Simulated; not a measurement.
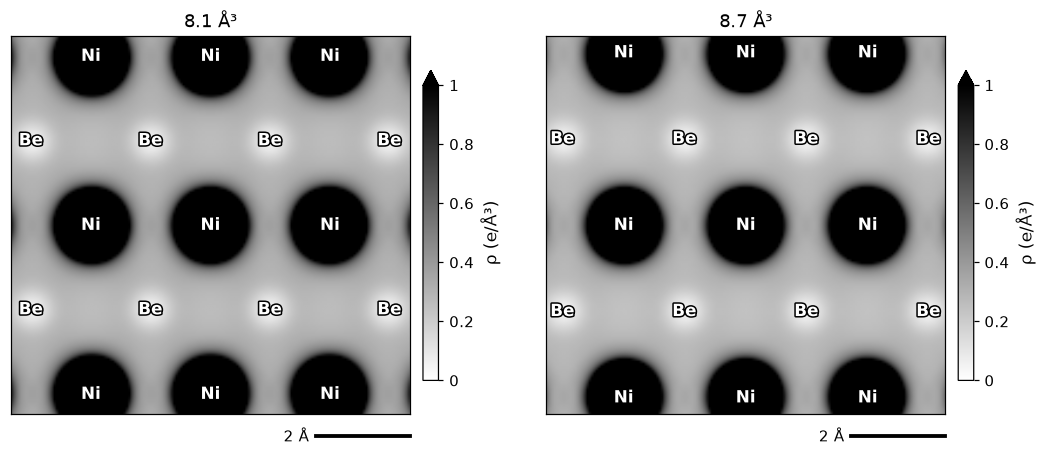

BeNi. The valence electron density of cells scaled evenly to different volumes (given per atom above each panel), on the (110) plane of each (indices in the axes of the cell below), at one length scale and on one colour scale.

A structure from a database of computed crystals, not necessarily the ambient phase; the program warned that a starting moment wasn't kept; spin-polarised, but the moments vanished.

Method: Kohn-Sham DFT of a periodic cell, PBEsol, built-in PAW.

The largest cell:

```
CELL_PARAMETERS angstrom
2.58700 0.00000 0.00000
0.00000 2.58700 0.00000
0.00000 0.00000 2.58700
ATOMIC_POSITIONS crystal
Ni 0.50000 0.50000 0.50000
Be 0.00000 0.00000 0.00000
```

| volume (Å³/atom) | Be–Ni contact in the plane (Å) | ρ at its midpoint (e/Å³) | pressure (GPa) | 
| --- | --- | --- | --- |
| 8.14 | 2.195 | 0.403 | 13.1 | 
| 8.48 | 2.225 | ? | ? | 
| 8.66 | 2.240 | 0.371 | −0.6 | 

Question: What values belong in the row with question marks?

Answer: Over the known rows ln ρ falls by 1.84 per Å of Be–Ni distance (the line through the two), which gives 0.381 e/Å³ at 2.225 Å; the calculation gives 0.381 e/Å³. For the pressure, a straight line in volume between the neighbouring rows gives 4.1 GPa; the calculation gives 3.5, lower because pressure rises ever faster on compression.

Time and hardware: 3 timed runs behind this (PBEsol single point; inputs of 2 atoms) needed 1.8 to 2 s of wall time each, on 2 threads of Arm Neoverse V2. Launch command: `dft run input.yaml --threads 2 --pin off --max-ram 5632MiB --backend cpu --events-out ev --progress --plain --runs-dir out`. The hosts were shared, and the program was a development build.
